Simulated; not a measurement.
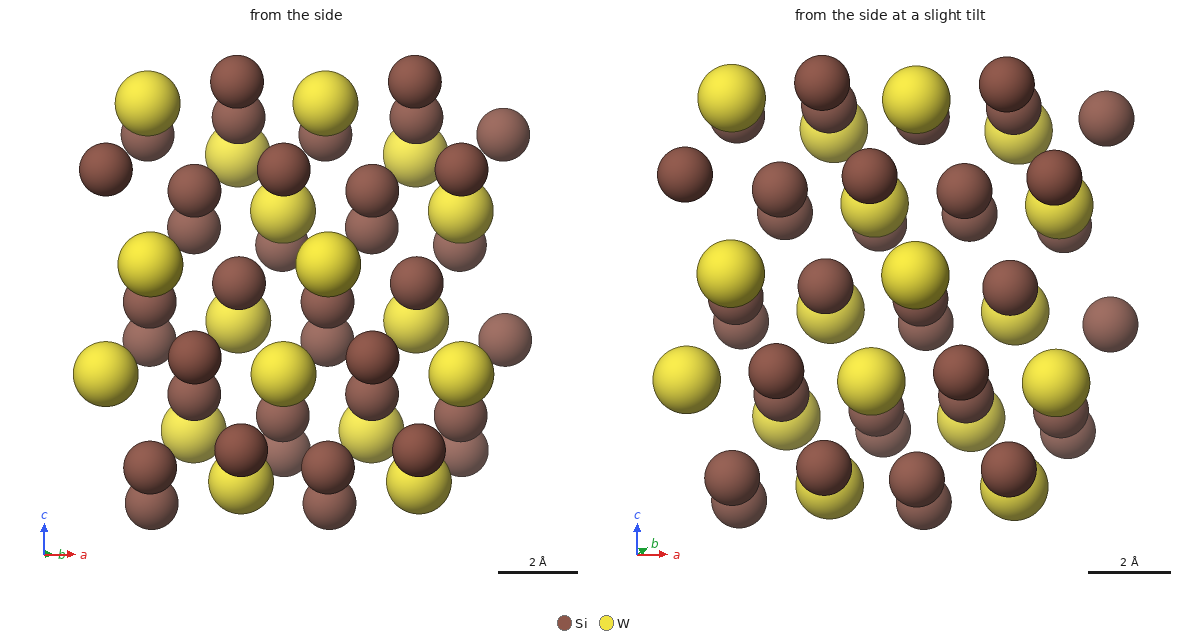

A spheres-only picture of a periodic slab, seen from the side and from the side at a slight tilt. The surface normal points up in side views; the vacuum is left out. 2×1 cells are drawn in the plane, with atoms at the edges repeated.

The cell holds 16 Si, 8 W. The slab was cut from bulk Si2W (I4/mmm).

What is the slab's thickness, atom centre to atom centre?

Answer. About 11 Å from the lowest to the highest atom.

Which (hkl) is this?

Answer. (2 1 1).

Method used: unnamed code, DFT r2SCAN, scalar-relativistic, plane waves, PAW. It ran with plane-wave cutoff 500 eV, an 8×6×1 sampling of the Brillouin zone, Gaussian smearing of 0.1 eV, no spin polarisation.

Estimate the work function for the two faces.

Answer. 4.63 eV on both faces.

The cell started as a structure as deposited in the Crystallography Open Database, from which, or from its relaxed cell, a slab was cut. The atoms were relaxed in a fixed cell with DFT r2SCAN, scalar-relativistic, plane waves, PAW.

The r2SCAN relaxation behind this (24 atoms in its input) needed 14 min of wall time on 4 threads of AMD EPYC 7R43 (Zen 3), with a peak memory of 5.1 GiB. Command: `dft run input.yaml --threads 4 --pin off --max-ram 10240MiB --backend cpu --events-out ev --progress --plain --runs-dir out`. The host was shared, and the program was a development build.
